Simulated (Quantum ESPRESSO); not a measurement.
Single-point calculation of Ir

The run: single-point calculation of Ir (1 atom in the cell). Method and program: Kohn-Sham DFT of a periodic cell, r2SCAN, SG15 PBE 1.2, no spin polarisation (Quantum ESPRESSO 7.5).

The structure derives from an entry of the Crystallography Open Database. The volume is scaled by 1.04.

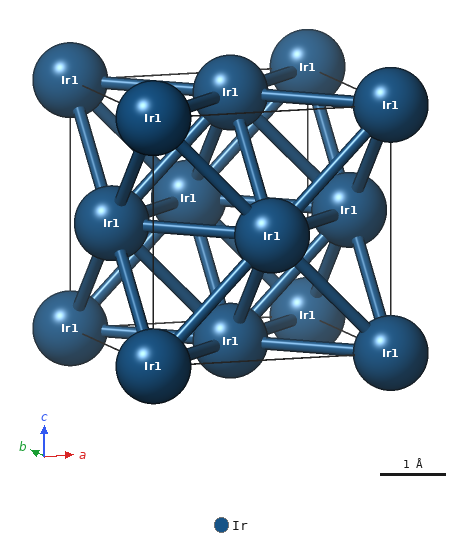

Figure 1. The structure as given in the input (ball-and-stick view of the cell 4 times as large as that of the calculation, set on its symmetry axes, seen slightly off an axis; atoms are numbered from 1 in the order of the input). An atom can appear more than once, as a periodic image. Near neighbours in the periodic cell (some may lie outside the picture): Ir has 12 Ir at 2.74 Å.

## Key numbers

```csv
quantity,value
outcome,converged
space group (tolerance 0.01 Å),Fm-3m (225)
electrons treated,17
free energy,−2890.8175 eV
Fermi energy,24.481 eV
gap on the k-point mesh,none (metallic)
pressure,−11.42 GPa
hardware,"2 threads of Intel Xeon (Granite Rapids), 16 GiB of memory available, shared host"
wall time,56 s (CPU time 1.9 min)
peak memory,0.18 GiB
```

## Remarks

Further notes kept with the run: potentials made for another functional. Points of doubt noted for this run: coarse mesh; potentials made for another functional. Spin–orbit coupling is left out, which matters for Ir. The cell is under a tension of 11.4 GPa at this level, so it is not at its equilibrium volume.

## Input file
```
&CONTROL
  calculation = 'scf'
  prefix = 'pwscf'
  outdir = './tmp'
  pseudo_dir = './pseudo'
  tstress = .true.
  disk_io = 'nowf'
/
&SYSTEM
  ibrav = 0
  nat = 1
  ntyp = 1
  ecutwfc = 68
  nbnd = 15
  input_dft = 'r2scan'
  occupations = 'smearing'
  smearing = 'fd'
  degauss = 0.00367493
  nosym = .true.
  nr1 = 32
  nr2 = 32
  nr3 = 32
/
&ELECTRONS
  conv_thr = 1d-08
  electron_maxstep = 120
  mixing_beta = 0.5
/
ATOMIC_SPECIES
Ir   192.2170 Ir_ONCV_PBE-1.2.upf
CELL_PARAMETERS angstrom
   0.0000000000    1.9408081540    1.9408081540
   1.9408081540    0.0000000000    1.9408081540
   1.9408081540    1.9408081540    0.0000000000
ATOMIC_POSITIONS crystal
Ir     0.0000000000    0.0000000000    0.0000000000
K_POINTS automatic
9 9 9 0 0 0
```

Launched with:
```bash
OMP_NUM_THREADS=1 mpirun -n 2 pw.x -nk 2 -in pw.in > pw.out
```

## Log
```
This program is part of the open-source Quantum ESPRESSO suite
     for quantum simulation of materials; please cite
         "P. Giannozzi et al., J. Phys.:Condens. Matter 21 395502 (2009);
         "P. Giannozzi et al., J. Phys.:Condens. Matter 29 465901 (2017);
         "P. Giannozzi et al., J. Chem. Phys. 152 154105 (2020);
          URL
     in publications or presentations arising from this work. More details at

     IMPORTANT: XC functional enforced from input :
     Exchange-correlation= R2SCAN
                           (   0   0   0   0   0 497 498)
     Any further DFT definition will be discarded
     Please, verify this is what you really want

     K-points division:     npool     =       2
     Subspace diagonalization in iterative solution of the eigenvalue problem:
     a serial algorithm will be used

     G-vector sticks info
     --------------------
     sticks:   dense  smooth     PW     G-vecs:    dense   smooth      PW
     Sum         499     499    163                 7391     7391    1459

     Using Slab Decomposition

     bravais-lattice index     =            0
     lattice parameter (alat)  =       5.1868  a.u.
     unit-cell volume          =      98.6676 (a.u.)^3
     number of atoms/cell      =            1
     number of atomic types    =            1
     number of electrons       =        17.00
     number of Kohn-Sham states=           15
     kinetic-energy cutoff     =      68.0000  Ry
     charge density cutoff     =     272.0000  Ry
     scf convergence threshold =      1.0E-08
     mixing beta               =       0.5000
     number of iterations used =            8  plain     mixing
     Exchange-correlation= R2SCAN
                           (   0   0   0   0   0 497 498)

     celldm(1)=   5.186764  celldm(2)=   0.000000  celldm(3)=   0.000000
     celldm(4)=   0.000000  celldm(5)=   0.000000  celldm(6)=   0.000000

     crystal axes: (cart. coord. in units of alat)
               a(1) = (   0.000000   0.707107   0.707107 )
               a(2) = (   0.707107   0.000000   0.707107 )
               a(3) = (   0.707107   0.707107   0.000000 )

     reciprocal axes: (cart. coord. in units 2 pi/alat)
               b(1) = ( -0.707107  0.707107  0.707107 )
               b(2) = (  0.707107 -0.707107  0.707107 )
               b(3) = (  0.707107  0.707107 -0.707107 )

     PseudoPot. # 1 for Ir read from file:
     Ir_ONCV_PBE-1.2.upf
     Pseudo is Norm-conserving, Zval = 17.0
     Generated using ONCVPSP code by D. R. Hamann
     Using radial grid of  602 points,  8 beta functions with:
                l(1) =   0
                l(2) =   0
                l(3) =   1
                l(4) =   1
                l(5) =   2
                l(6) =   2
                l(7) =   3
                l(8) =   3

     atomic species   valence    mass     pseudopotential
     Ir               17.00   192.21700     Ir( 1.00)

     No symmetry found

   Cartesian axes

     site n.     atom                  positions (alat units)
         1        Ir     tau(   1) = (   0.0000000   0.0000000   0.0000000  )

     number of k points=   365  Fermi-Dirac smearing, width (Ry)=  0.0037

     Number of k-points >= 100: set verbosity='high' to print them.

     Dense  grid:     7391 G-vectors     FFT dimensions: (  32,  32,  32)

     WARNING: libxc functional with ID  497 depends
      on external parameters: check the user_guide of
      QE if you need to modify them or to check their
      default values.

     WARNING: libxc functional with ID  498 depends
      on external parameters: check the user_guide of
      QE if you need to modify them or to check their
      default values.

     Initial potential from superposition of free atoms

     starting charge      16.9673, renormalised to      17.0000
     Starting wfcs are random

     Self-consistent Calculation

     iteration #  1     ecut=    68.00 Ry     beta= 0.50
     Davidson diagonalization with overlap
     ethr =  1.00E-02,  avg # of iterations =  7.3

     total energy              =    -212.43671311 Ry
     estimated scf accuracy    <       9.45520291 Ry

     iteration #  2     ecut=    68.00 Ry     beta= 0.50
     Davidson diagonalization with overlap
     ethr =  1.00E-02,  avg # of iterations =  1.0

     total energy              =    -212.47027242 Ry
     estimated scf accuracy    <       2.18437305 Ry

     iteration #  3     ecut=    68.00 Ry     beta= 0.50
     Davidson diagonalization with overlap
     ethr =  1.00E-02,  avg # of iterations =  1.0

     total energy              =    -212.47112393 Ry
     estimated scf accuracy    <       0.00846129 Ry

     iteration #  4     ecut=    68.00 Ry     beta= 0.50
     Davidson diagonalization with overlap
     ethr =  4.98E-05,  avg # of iterations =  2.7

     total energy              =    -212.47116191 Ry
     estimated scf accuracy    <       0.00010481 Ry

     iteration #  5     ecut=    68.00 Ry     beta= 0.50
     Davidson diagonalization with overlap
     ethr =  6.17E-07,  avg # of iterations =  3.2

     total energy              =    -212.47116613 Ry
     estimated scf accuracy    <       0.00001011 Ry

     iteration #  6     ecut=    68.00 Ry     beta= 0.50
     Davidson diagonalization with overlap
     ethr =  5.95E-08,  avg # of iterations =  1.0

     total energy              =    -212.47116662 Ry
     estimated scf accuracy    <       0.00000015 Ry

     iteration #  7     ecut=    68.00 Ry     beta= 0.50
     Davidson diagonalization with overlap
     ethr =  8.80E-10,  avg # of iterations =  2.0

     End of self-consistent calculation

     Number of k-points >= 100: set verbosity='high' to print the bands.

     the Fermi energy is    24.4808 ev

!    total energy              =    -212.47116666 Ry
     estimated scf accuracy    <          8.6E-09 Ry
     smearing contrib. (-TS)   =      -0.00029083 Ry
     internal energy E=F+TS    =    -212.47087583 Ry

     The total energy is F=E-TS. E is the sum of the following terms:
     one-electron contribution =     -41.71977257 Ry
     hartree contribution      =      30.94056443 Ry
     xc contribution           =     -21.05219897 Ry
     ewald contribution        =    -180.63946872 Ry

     convergence has been achieved in   7 iterations

     Computing stress (Cartesian axis) and pressure

          total   stress  (Ry/bohr**3)                   (kbar)     P=     -114.21
  -0.00077641   0.00000000  -0.00000000         -114.21        0.00       -0.00
   0.00000000  -0.00077641   0.00000000            0.00     -114.21        0.00
  -0.00000000   0.00000000  -0.00077641           -0.00        0.00     -114.21

=------------------------------------------------------------------------------=
   JOB DONE.
=------------------------------------------------------------------------------=
```

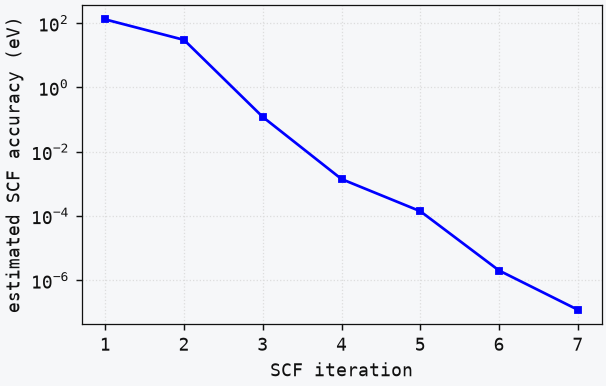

Figure 2. Convergence of the self-consistent field: estimated SCF accuracy against the iteration. The field takes 7 iterations in all.
